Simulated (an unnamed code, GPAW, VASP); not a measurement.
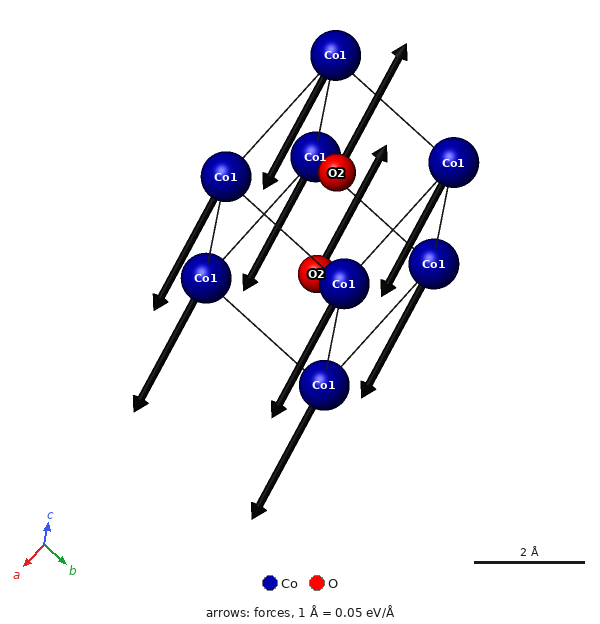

CoO (2 atoms) with its atoms moved off their places at random, by some hundredths of an ångström. The arrows are the forces from the unnamed code (unnamed-code PAW). The parent cell is a structure as deposited in the Crystallography Open Database.

```
Co O
1.0
    -1.50800    1.50800    2.10725
     1.50800   -1.50800    2.10725
     1.50800    1.50800   -2.10725
Co O
1 1
Direct
  0.99472 0.00494 0.01533
  0.51463 0.49959 0.00496
```

The same cell was run in three programs or potential sets. Alike in all runs: functional PBE; k mesh 12 × 12 × 12 on the run's cell of 2 atoms; occupations fermi-dirac, width 0.05 eV; collinear spin, ferromagnetic start; no spin-orbit coupling. The table gives the Cartesian components of the force on Co1; with the net force removed, that on O2 is equal and opposite.

```tsv
program	Fx on Co1 (eV/Å)	Fy on Co1 (eV/Å)	Fz on Co1 (eV/Å)
unnamed code (unnamed-code PAW)	-0.054	0.027	0.104
GPAW (PAW data 1.2.1)	?	?	?
VASP (PBE potentials, release 64 Co, O)	-0.057	0.028	0.105
```

What does GPAW (PAW data 1.2.1) give?

(-0.060, 0.030, 0.114) eV/Å on Co1. The medians of the other rows are -0.055, 0.028, 0.105 eV/Å.

How well do the programs agree?

The size of the force spans 0.120 to 0.132 eV/Å. Against the median force vectors, the rows deviate by 0.003 eV/Å rms as a rule, and GPAW (PAW data 1.2.1) most, by 0.010 eV/Å. With one functional throughout, the spread comes from potentials, basis sets and numerical settings, or from slightly different magnetic solutions. Deviations count direction as well as size.

Caveat: a cell with one magnetic atom can't hold antiferromagnetic order, which such compounds often take.

Run times:

- unnamed code: 108 s of wall time on 1 thread of an Intel Xeon at 2.3 GHz, started by `dft run input.yaml --threads 1 --pin off --max-ram 3584MiB --backend cpu --events-out ev --progress --plain --runs-dir out`.
- GPAW: started by `OMP_NUM_THREADS=1 python run.py`.
- VASP: started by `mpirun -np 1 vasp_std > vasp.out`.

Each run was timed once on a host shared with other jobs, which can slow it. A time includes anything else that the run computed. The unnamed code was a development build.
